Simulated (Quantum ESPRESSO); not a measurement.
## Pb: density-of-states run (part 1 of 2)

Pb (Fm-3m, 1 atom in the cell), computed with Kohn-Sham DFT of a periodic cell, AM05, spin-orbit coupling, PSlibrary FR PAW PBE, no spin polarisation (Quantum ESPRESSO 7.5).

The structure derives from an entry of the Crystallography Open Database.

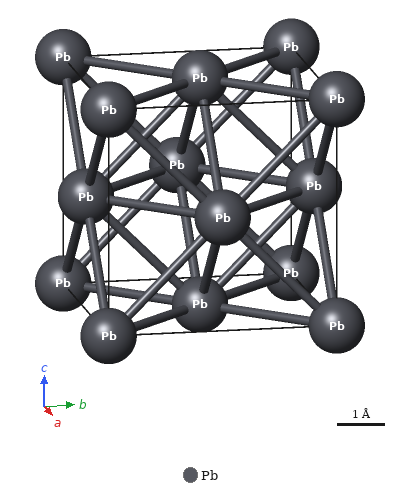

**Figure 1.** The input geometry (ball-and-stick view of the cell 4 times as large as that of the calculation, set on its symmetry axes, seen slightly off an axis). An atom can appear more than once, as a periodic image. Near neighbours in the periodic cell (some may lie outside the picture): Pb has 12 Pb at 3.50 Å.

**Summary**

| quantity | value |
| --- | --- |
| outcome | converged |
| space group (tolerance 0.01 Å) | Fm-3m (225) |
| electrons treated | 14 |
| free energy | −11653.2742 eV |
| Fermi energy | 10.917 eV |
| gap on the k-point mesh | none (metallic) |
| pressure | −0.24 GPa |
| largest force (length of the vector) | under 0.001 eV/Å |
| hardware | 1 thread of Intel Xeon @ 2.30GHz (Granite Rapids), 24 GiB of memory available, shared host |
| wall time | 88 s |
| peak memory | 0.29 GiB |

**Notes**

Further notes kept with the run: potentials made for another functional. Notes on the run: eigenvalues not converged. Points of doubt noted for this run: potentials made for another functional.

**Input file**
```
&CONTROL
  calculation = 'scf'
  prefix = 'pwscf'
  outdir = './tmp'
  pseudo_dir = './pseudo'
  tprnfor = .true.
  tstress = .true.
  disk_io = 'low'
/
&SYSTEM
  space_group = 225
  A = 4.95004
  nat = 1
  ntyp = 1
  ecutwfc = 46
  ecutrho = 320
  nbnd = 26
  input_dft = 'XC-000I-000I-120L-135L-000I-000I'
  occupations = 'smearing'
  smearing = 'mv'
  degauss = 0.01469973
  noncolin = .true.
  lspinorb = .true.
/
&ELECTRONS
  conv_thr = 2d-10
  electron_maxstep = 120
  mixing_beta = 0.5
/
ATOMIC_SPECIES
Pb   207.2000 Pb.upf
ATOMIC_POSITIONS crystal_sg
Pb     0.0000000000    0.0000000000    0.0000000000
K_POINTS automatic
9 9 9 0 0 0
```

**File nscf.in**
```
&CONTROL
  calculation = 'nscf'
  prefix = 'pwscf'
  outdir = './tmp'
  pseudo_dir = './pseudo'
  disk_io = 'low'
/
&SYSTEM
  space_group = 225
  A = 4.95004
  nat = 1
  ntyp = 1
  ecutwfc = 46
  ecutrho = 320
  nbnd = 26
  input_dft = 'XC-000I-000I-120L-135L-000I-000I'
  occupations = 'tetrahedra_opt'
  noncolin = .true.
  lspinorb = .true.
/
&ELECTRONS
  conv_thr = 1d-08
  electron_maxstep = 120
  mixing_beta = 0.5
/
ATOMIC_SPECIES
Pb   207.2000 Pb.upf
ATOMIC_POSITIONS crystal_sg
Pb     0.0000000000    0.0000000000    0.0000000000
K_POINTS automatic
14 14 14 0 0 0
```

**File dos.in**
```
&DOS
  prefix = 'pwscf'
  outdir = './tmp'
  fildos = 'dos.dat'
  Emin = -4
  Emax = 21
  DeltaE = 0.05
/
```

Launch command:
```bash
OMP_NUM_THREADS=1 pw.x -in pw.in > pw.out
OMP_NUM_THREADS=1 pw.x -in nscf.in > nscf.out
OMP_NUM_THREADS=1 dos.x -in dos.in > dos.out
```

**Log**
```
This program is part of the open-source Quantum ESPRESSO suite
     for quantum simulation of materials; please cite
         "P. Giannozzi et al., J. Phys.:Condens. Matter 21 395502 (2009);
         "P. Giannozzi et al., J. Phys.:Condens. Matter 29 465901 (2017);
         "P. Giannozzi et al., J. Chem. Phys. 152 154105 (2020);
          URL
     in publications or presentations arising from this work. More details at

     file Pb.upf: wavefunction(s)  6S 5D renormalized

     IMPORTANT: XC functional enforced from input :
     Exchange-correlation= XC-000I-000I-120L-135L-000I-000I
                           (   0   0 120 135   0   0   0)
     Any further DFT definition will be discarded
     Please, verify this is what you really want

     G-vector sticks info
     --------------------
     sticks:   dense  smooth     PW     G-vecs:    dense   smooth      PW
     Sum         955     559    169                19795     8609    1471

     Using Slab Decomposition

     bravais-lattice index     =            2
     lattice parameter (alat)  =       9.3542  a.u.
     unit-cell volume          =     204.6269 (a.u.)^3
     number of atoms/cell      =            1
     number of atomic types    =            1
     number of electrons       =        14.00
     number of Kohn-Sham states=           26
     kinetic-energy cutoff     =      46.0000  Ry
     charge density cutoff     =     320.0000  Ry
     scf convergence threshold =      2.0E-10
     mixing beta               =       0.5000
     number of iterations used =            8  plain     mixing
     Exchange-correlation= XC-000I-000I-120L-135L-000I-000I
                           (   0   0 120 135   0   0   0)
     Non magnetic calculation with spin-orbit

     celldm(1)=   9.354220  celldm(2)=   0.000000  celldm(3)=   0.000000
     celldm(4)=   0.000000  celldm(5)=   0.000000  celldm(6)=   0.000000

     crystal axes: (cart. coord. in units of alat)
               a(1) = (  -0.500000   0.000000   0.500000 )
               a(2) = (   0.000000   0.500000   0.500000 )
               a(3) = (  -0.500000   0.500000   0.000000 )

     reciprocal axes: (cart. coord. in units 2 pi/alat)
               b(1) = ( -1.000000 -1.000000  1.000000 )
               b(2) = (  1.000000  1.000000  1.000000 )
               b(3) = ( -1.000000  1.000000 -1.000000 )

     PseudoPot. # 1 for Pb read from file:
     Pb.upf
     Pseudo is Projector augmented-wave + core cor, Zval = 14.0
     Generated using "atomic" code by A. Dal Corso  v.5.0.2 svn rev. 9415
     Shape of augmentation charge: PSQ
     Using radial grid of 1281 points, 10 beta functions with:
                l(1) =   0
                l(2) =   0
                l(3) =   1
                l(4) =   1
                l(5) =   1
                l(6) =   1
                l(7) =   2
                l(8) =   2
                l(9) =   2
               l(10) =   2
     Q(r) pseudized with 0 coefficients

     atomic species   valence    mass     pseudopotential
     Pb               14.00   207.20000     Pb( 1.00)

     48 Sym. Ops., with inversion, found

   Cartesian axes

     site n.     atom                  positions (alat units)
         1        Pb     tau(   1) = (   0.0000000   0.0000000   0.0000000  )

     number of k points=    35  Marzari-Vanderbilt smearing, width (Ry)=  0.0147
                       cart. coord. in units 2pi/alat
        k(    1) = (   0.0000000   0.0000000   0.0000000), wk =   0.0013717
        k(    2) = (  -0.1111111   0.1111111  -0.1111111), wk =   0.0109739
        k(    3) = (  -0.2222222   0.2222222  -0.2222222), wk =   0.0109739
        k(    4) = (  -0.3333333   0.3333333  -0.3333333), wk =   0.0109739
        k(    5) = (  -0.4444444   0.4444444  -0.4444444), wk =   0.0109739
        k(    6) = (   0.0000000   0.2222222   0.0000000), wk =   0.0082305
        k(    7) = (  -0.1111111   0.3333333  -0.1111111), wk =   0.0329218
        k(    8) = (  -0.2222222   0.4444444  -0.2222222), wk =   0.0329218
        k(    9) = (  -0.3333333   0.5555556  -0.3333333), wk =   0.0329218
        k(   10) = (   0.5555556  -0.3333333   0.5555556), wk =   0.0329218
        k(   11) = (   0.4444444  -0.2222222   0.4444444), wk =   0.0329218
        k(   12) = (   0.3333333  -0.1111111   0.3333333), wk =   0.0329218
        k(   13) = (   0.2222222  -0.0000000   0.2222222), wk =   0.0164609
        k(   14) = (   0.0000000   0.4444444   0.0000000), wk =   0.0082305
        k(   15) = (  -0.1111111   0.5555556  -0.1111111), wk =   0.0329218
        k(   16) = (  -0.2222222   0.6666667  -0.2222222), wk =   0.0329218
        k(   17) = (   0.6666667  -0.2222222   0.6666667), wk =   0.0329218
        k(   18) = (   0.5555556  -0.1111111   0.5555556), wk =   0.0329218
        k(   19) = (   0.4444444   0.0000000   0.4444444), wk =   0.0164609
        k(   20) = (   0.0000000   0.6666667   0.0000000), wk =   0.0082305
        k(   21) = (  -0.1111111   0.7777778  -0.1111111), wk =   0.0329218
        k(   22) = (   0.7777778  -0.1111111   0.7777778), wk =   0.0329218
        k(   23) = (   0.6666667  -0.0000000   0.6666667), wk =   0.0164609
        k(   24) = (   0.0000000   0.8888889   0.0000000), wk =   0.0082305
        k(   25) = (   0.8888889   0.0000000   0.8888889), wk =   0.0164609
        k(   26) = (  -0.2222222   0.4444444   0.0000000), wk =   0.0329218
        k(   27) = (  -0.3333333   0.5555556  -0.1111111), wk =   0.0658436
        k(   28) = (   0.5555556  -0.3333333   0.7777778), wk =   0.0658436
        k(   29) = (  -0.2222222   0.6666667   0.0000000), wk =   0.0329218
        k(   30) = (   0.6666667  -0.2222222   0.8888889), wk =   0.0658436
        k(   31) = (   0.5555556  -0.1111111   0.7777778), wk =   0.0658436
        k(   32) = (   0.4444444   0.0000000   0.6666667), wk =   0.0329218
        k(   33) = (   0.7777778  -0.1111111   1.0000000), wk =   0.0329218
        k(   34) = (   0.6666667  -0.0000000   0.8888889), wk =   0.0329218
        k(   35) = (   0.5555556  -0.1111111   1.0000000), wk =   0.0329218

     Dense  grid:    19795 G-vectors     FFT dimensions: (  40,  40,  40)

     Smooth grid:     8609 G-vectors     FFT dimensions: (  30,  30,  30)

     WARNING: libxc functional with ID  120 depends
      on external parameters: check the user_guide of
      QE if you need to modify them or to check their
      default values.

     WARNING: libxc functional with ID  135 depends
      on external parameters: check the user_guide of
      QE if you need to modify them or to check their
      default values.

     Initial potential from superposition of free atoms

     starting charge      13.9990, renormalised to      14.0000
     Starting wfcs are   18 randomized atomic wfcs +    8 random wfcs

     Self-consistent Calculation

     iteration #  1     ecut=    46.00 Ry     beta= 0.50
     Davidson diagonalization with overlap
     ethr =  1.00E-02,  avg # of iterations =  5.0

     Threshold (ethr) on eigenvalues was too large:
     Diagonalizing with lowered threshold

     Davidson diagonalization with overlap
     c_bands:  1 eigenvalues not converged
     c_bands:  2 eigenvalues not converged
     ethr =  3.71E-05,  avg # of iterations =  9.5

     total energy              =    -856.49919911 Ry
     estimated scf accuracy    <       0.00503795 Ry

     iteration #  2     ecut=    46.00 Ry     beta= 0.50
     Davidson diagonalization with overlap
     ethr =  3.60E-05,  avg # of iterations =  1.3

     total energy              =    -856.49976176 Ry
     estimated scf accuracy    <       0.00059377 Ry

     iteration #  3     ecut=    46.00 Ry     beta= 0.50
     Davidson diagonalization with overlap
     ethr =  4.24E-06,  avg # of iterations =  3.5

     total energy              =    -856.49984256 Ry
     estimated scf accuracy    <       0.00010015 Ry

     iteration #  4     ecut=    46.00 Ry     beta= 0.50
     Davidson diagonalization with overlap
     ethr =  7.15E-07,  avg # of iterations =  2.5

     total energy              =    -856.49985172 Ry
     estimated scf accuracy    <       0.00000309 Ry

     iteration #  5     ecut=    46.00 Ry     beta= 0.50
     Davidson diagonalization with overlap
     ethr =  2.21E-08,  avg # of iterations =  4.0

     total energy              =    -856.49985287 Ry
     estimated scf accuracy    <       0.00000053 Ry

     iteration #  6     ecut=    46.00 Ry     beta= 0.50
     Davidson diagonalization with overlap
     ethr =  3.79E-09,  avg # of iterations =  1.9

     total energy              =    -856.49985277 Ry
     estimated scf accuracy    <       0.00000022 Ry

     iteration #  7     ecut=    46.00 Ry     beta= 0.50
     Davidson diagonalization with overlap
     ethr =  1.55E-09,  avg # of iterations =  3.1

     total energy              =    -856.49985284 Ry
     estimated scf accuracy    <       0.00000006 Ry

     iteration #  8     ecut=    46.00 Ry     beta= 0.50
     Davidson diagonalization with overlap
     ethr =  4.25E-10,  avg # of iterations =  2.9

     total energy              =    -856.49985284 Ry
     estimated scf accuracy    <       0.00000002 Ry

     iteration #  9     ecut=    46.00 Ry     beta= 0.50
     Davidson diagonalization with overlap
     ethr =  1.66E-10,  avg # of iterations =  1.9

     total energy              =    -856.49985284 Ry
     estimated scf accuracy    <          1.7E-09 Ry

     iteration # 10     ecut=    46.00 Ry     beta= 0.50
     Davidson diagonalization with overlap
     ethr =  1.18E-11,  avg # of iterations =  2.6

     total energy              =    -856.49985284 Ry
     estimated scf accuracy    <          3.6E-10 Ry

     iteration # 11     ecut=    46.00 Ry     beta= 0.50
     Davidson diagonalization with overlap
     ethr =  2.54E-12,  avg # of iterations =  2.9

     End of self-consistent calculation

          k = 0.0000 0.0000 0.0000 (  1067 PWs)   bands (ev):

    -7.2691  -7.2691  -7.2691  -7.2691  -4.7585  -4.7585  -4.6602  -4.6602
    -4.6602  -4.6602  -0.5675  -0.5675  16.1443  16.1443  19.5217  19.5217
    19.5217  19.5217  21.2352  21.2352  22.4112  22.4112  23.5756  23.5756
    23.5756  23.5760

          k =-0.1111 0.1111-0.1111 (  1067 PWs)   bands (ev):

    -7.2670  -7.2670  -7.2592  -7.2592  -4.7454  -4.7454  -4.6690  -4.6690
    -4.6440  -4.6440  -0.3306  -0.3306  15.1824  15.1824  17.8426  17.8426
    19.1815  19.1815  20.7442  20.7442  23.4614  23.4614  24.1650  24.1651
    24.2129  24.2130

          k =-0.2222 0.2222-0.2222 (  1074 PWs)   bands (ev):

    -7.2626  -7.2626  -7.2358  -7.2358  -4.7196  -4.7196  -4.6860  -4.6860
    -4.6017  -4.6017   0.3798   0.3798  12.4029  12.4029  16.6799  16.6799
    18.5332  18.5332  20.3138  20.3138  23.2059  23.2059  23.8856  23.8856
    23.9292  23.9292

          k =-0.3333 0.3333-0.3333 (  1089 PWs)   bands (ev):

    -7.2588  -7.2588  -7.2116  -7.2116  -4.7322  -4.7322  -4.6656  -4.6656
    -4.5509  -4.5509   1.5236   1.5236   9.4444   9.4444  16.0346  16.0346
    17.9660  17.9660  20.1900  20.1900  21.8774  21.8774  22.8413  22.8413
    23.0654  23.0654

          k =-0.4444 0.4444-0.4444 (  1074 PWs)   bands (ev):

    -7.2570  -7.2570  -7.1972  -7.1972  -4.7508  -4.7508  -4.6427  -4.6427
    -4.5162  -4.5162   2.8042   2.8042   7.2022   7.2022  15.6889  15.6889
    17.6451  17.6451  20.3902  20.3902  20.9393  20.9393  22.2962  22.2962
    22.6266  22.6266

          k = 0.0000 0.2222 0.0000 (  1062 PWs)   bands (ev):

    -7.2652  -7.2652  -7.2572  -7.2572  -4.7436  -4.7436  -4.6603  -4.6603
    -4.6475  -4.6475  -0.2518  -0.2518  15.2076  15.2076  17.7411  17.7411
    18.1907  18.1907  20.2587  20.2587  22.8121  22.8121  24.5895  24.5895
    25.2066  25.2100

          k =-0.1111 0.3333-0.1111 (  1065 PWs)   bands (ev):

    -7.2606  -7.2606  -7.2396  -7.2396  -4.7262  -4.7262  -4.6718  -4.6718
    -4.6122  -4.6122   0.3008   0.3008  13.3663  13.3663  16.1515  16.1515
    17.5521  17.5521  20.3686  20.3686  21.5818  21.5818  24.3624  24.3624
    25.6927  25.6930

          k =-0.2222 0.4444-0.2222 (  1076 PWs)   bands (ev):

    -7.2552  -7.2552  -7.2168  -7.2168  -4.7218  -4.7218  -4.6671  -4.6671
    -4.5661  -4.5661   1.3051   1.3051  10.5106  10.5106  15.3001  15.3001
    16.8358  16.8358  19.7846  19.7846  22.4012  22.4012  24.3959  24.3960
    24.6608  24.6613

          k =-0.3333 0.5556-0.3333 (  1085 PWs)   bands (ev):

    -7.2517  -7.2517  -7.1996  -7.1996  -4.7364  -4.7364  -4.6425  -4.6425
    -4.5322  -4.5322   2.5958   2.5958   8.0103   8.0103  14.7604  14.7604
    16.4039  16.4039  19.4221  19.4221  22.4519  22.4519  23.6988  23.6988
    24.3758  24.3758

          k = 0.5556-0.3333 0.5556 (  1078 PWs)   bands (ev):

    -7.2508  -7.2508  -7.1947  -7.1947  -4.7404  -4.7404  -4.6338  -4.6338
    -4.5249  -4.5249   3.2067   3.2067   7.0917   7.0917  14.4146  14.4146
    16.5265  16.5265  19.5874  19.5874  22.0297  22.0297  23.1204  23.1204
    24.6804  24.6804

          k = 0.4444-0.2222 0.4444 (  1081 PWs)   bands (ev):

    -7.2524  -7.2524  -7.2040  -7.2040  -4.7275  -4.7275  -4.6516  -4.6516
    -4.5459  -4.5459   2.1581   2.1581   8.7647   8.7647  14.3802  14.3802
    17.1629  17.1629  20.2392  20.2392  21.7707  21.7707  22.9454  22.9454
    25.4311  25.4311

          k = 0.3333-0.1111 0.3333 (  1076 PWs)   bands (ev):

    -7.2567  -7.2567  -7.2242  -7.2242  -4.7083  -4.7083  -4.6829  -4.6829
    -4.5844  -4.5844   0.9237   0.9237  11.4502  11.4502  14.8068  14.8068
    18.0515  18.0515  21.2743  21.2743  21.8101  21.8101  23.2038  23.2038
    24.7439  24.7441

          k = 0.2222-0.0000 0.2222 (  1069 PWs)   bands (ev):

    -7.2628  -7.2628  -7.2463  -7.2463  -4.7276  -4.7276  -4.6770  -4.6770
    -4.6234  -4.6234   0.0645   0.0645  13.9586  13.9586  16.1161  16.1161
    18.7183  18.7183  21.3387  21.3387  23.0040  23.0040  23.5124  23.5124
    24.0017  24.0017

          k = 0.0000 0.4444 0.0000 (  1070 PWs)   bands (ev):
```
